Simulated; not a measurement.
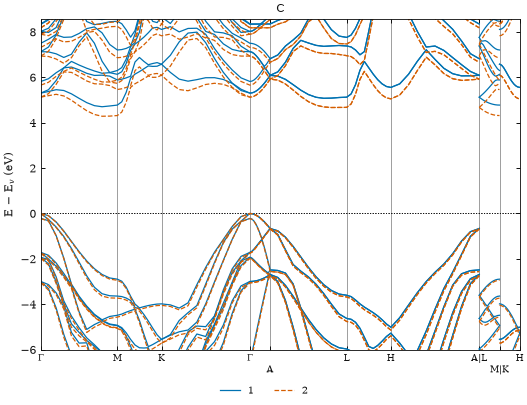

Band structures of C, space group P6_3/mmc (No. 194), 8 atoms in the cell (a = 2.522 Å, c = 8.237 Å (hexagonal axes)), by two methods on the same cell. Each is counted from its own valence-band top.

Which curve is which? The methods: PBEsol, rPW86-PBE.

Answer. 1 is rPW86-PBE; 2 is PBEsol. rPW86-PBE gives a gap of 4.71 eV along the path and PBEsol gives a gap of 4.29 eV along the path.

Settings. rPW86-PBE: built-in PAW, no spin polarisation, no spin-orbit coupling, 12×12×4 k mesh, 420 eV cutoff, Fermi-Dirac smearing of 0.05 eV. PBEsol: built-in PAW, no spin polarisation, no spin-orbit coupling, 12×12×4 k mesh, 420 eV cutoff, Fermi-Dirac smearing of 0.05 eV.

The cell is at −4 GPa in PBEsol and 9 GPa in rPW86-PBE. The PAW data sets were made with another functional. LDA, GGA and most meta-GGA functionals understate gaps. This is a hexagonal form of diamond, not graphite.

Timing: of two timed runs behind this (inputs of 8 atoms), the shorter took 3.3 s of wall time and the longer 7 s, on 2 threads of Intel Xeon Platinum 8259CL (Skylake/Cascade Lake) or Intel Xeon at 2.8 GHz (Skylake/Cascade Lake). The hosts were shared, so the times are rough. The program was a development build.
